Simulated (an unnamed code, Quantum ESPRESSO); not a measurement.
Misses of the computed equilibrium volume against measured values for 12 crystals, in order of the measured value (5.91 to 34.16 Å³/atom). Calculated with the unnamed code, Quantum ESPRESSO for static lattices; spin-orbit coupling is off unless named.

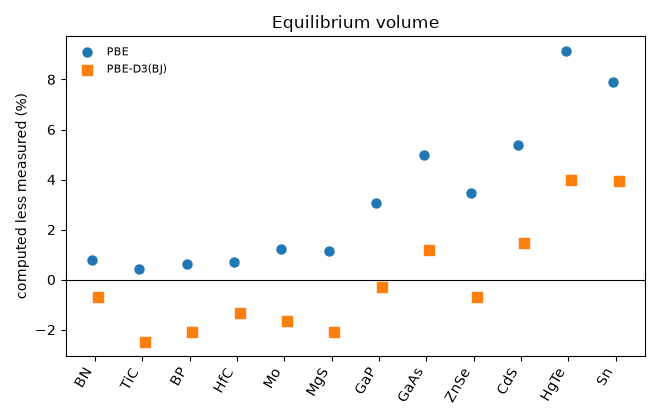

Question: Which level lies closest to the measurements, and where is the worst miss?

Answer: PBE-D3(BJ) lies closest. Mean absolute errors: PBE-D3(BJ) 1.8, PBE 3.2 %; mean signed errors: PBE +3.2, PBE-D3(BJ) -0.1. The worst miss is PBE on HgTe (+9.1). Measured values are compiled from printed reference works.

Hardware: 24 runs, on one thread of various AMD EPYC, Arm Neoverse and Intel Xeon processors. Shared hosts; development build of the unnamed code. The version of Quantum ESPRESSO was 7.5.
